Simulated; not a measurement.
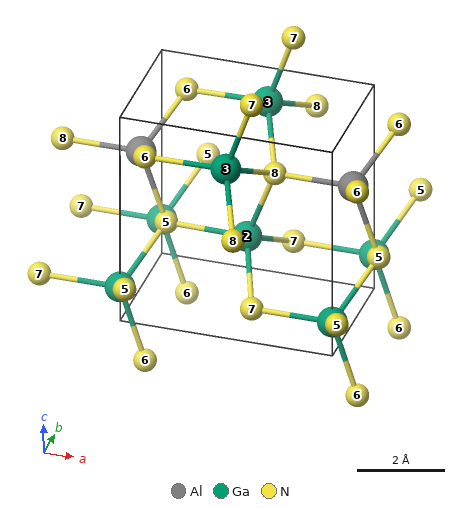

The starting point is solid AlGa3N4 (set up in Pm). Style: ball-and-stick. Shown: the cell of the calculation, from a free direction.

Theory: DFT PBEsol, scalar-relativistic, plane waves, PAW. Set-up: plane-wave cutoff 420 eV; k-point mesh 6 × 8 × 6; occupations gaussian; smearing width 0.02 eV; no spin polarisation.

Now this is done to it. The crystal is put under a hydrostatic pressure of 20 GPa. Cell and atoms are relaxed at that pressure.

The input:
```yaml
crystal:
  lattice:
    - [4.9925511654, 0.0, -0.0001004047]
    - [0.0, 3.0737174632, 0.0]
    - [-0.0037138866, 0.0, 5.3193956863]
  atoms:
    - { symbol: Al, position: [0.0008365476, 0.5, 0.6674544469] }
    - { symbol: Ga, position: [0.4990614184, 0.5, 0.3350421835] }
    - { symbol: Ga, position: [0.4989329496, 0.0, 0.8314000904] }
    - { symbol: Ga, position: [0.999789327, 0.0, 0.1660964361] }
    - { symbol: "N", position: [0.1195612267, 0.5, 0.3401087041] }
    - { symbol: "N", position: [0.1176070506, 0.0, 0.8263590175] }
    - { symbol: "N", position: [0.6203394495, 0.0, 0.1661598777] }
    - { symbol: "N", position: [0.6314720406, 0.5, 0.667380244] }
basis:
  ecutwfc: 420
kpoints:
  mp_grid: { grid: [6, 8, 6] }
hamiltonian:
  xc: pbesol
scf:
  occupations: { method: gaussian, width: 0.02 }
output:
  forces: true
  stress: true
  eigenvalues: true
relax:
  adjacent_minimum: "off"
  f_tol: 0.008
  max_steps: 50
  cell: { stress_tol: 0.08, p_target: 20.0 }
```

Run as
```bash
dft run input.yaml --threads 2 --pin off --max-ram 5120MiB --backend cpu --events-out ev --progress --plain --runs-dir out
```

Predict the response.

It costs 53.6 meV per atom. Pressure: 0.0 GPa before, 20.0 GPa after. The gap on the k-mesh goes from 2.36 to 2.96 eV. The drawn cell changes as follows: a 5.142 → 4.995 Å (−2.9 %), b 3.165 → 3.076 Å (−2.8 %), c 5.478 → 5.322 Å (−2.9 %); the volume changes by −8.3 %. The atoms keep their places relative to the cell (all moves are under 0.005 Å). Near-neighbour distances before and after: Ga–N 1.944 → 1.882 to 1.896 Å, Al–N 1.901 → 1.840 to 1.848 Å, Ga–N 1.960 → 1.902 Å. The space group stays Pm (No. 6).

The changed structure in the same view:

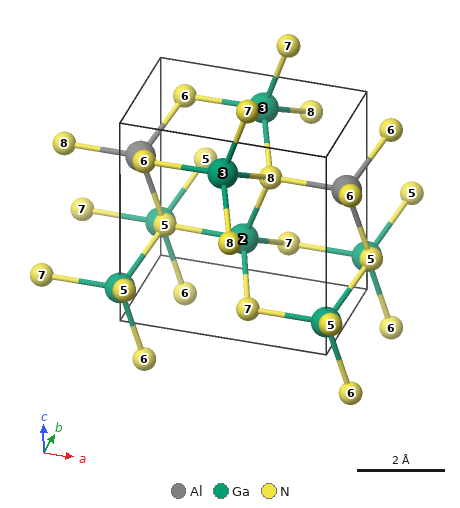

Run times: of two of the runs behind this (inputs of 8 atoms), the shorter needed 44 s of wall time and the longer 52 s, on 2 threads of AMD EPYC 7R13 (Zen 3) or virtual AMD Turin (Zen 5). Of these: PBEsol cell relaxation, 52 s. The hosts were shared, and the program was a development build.
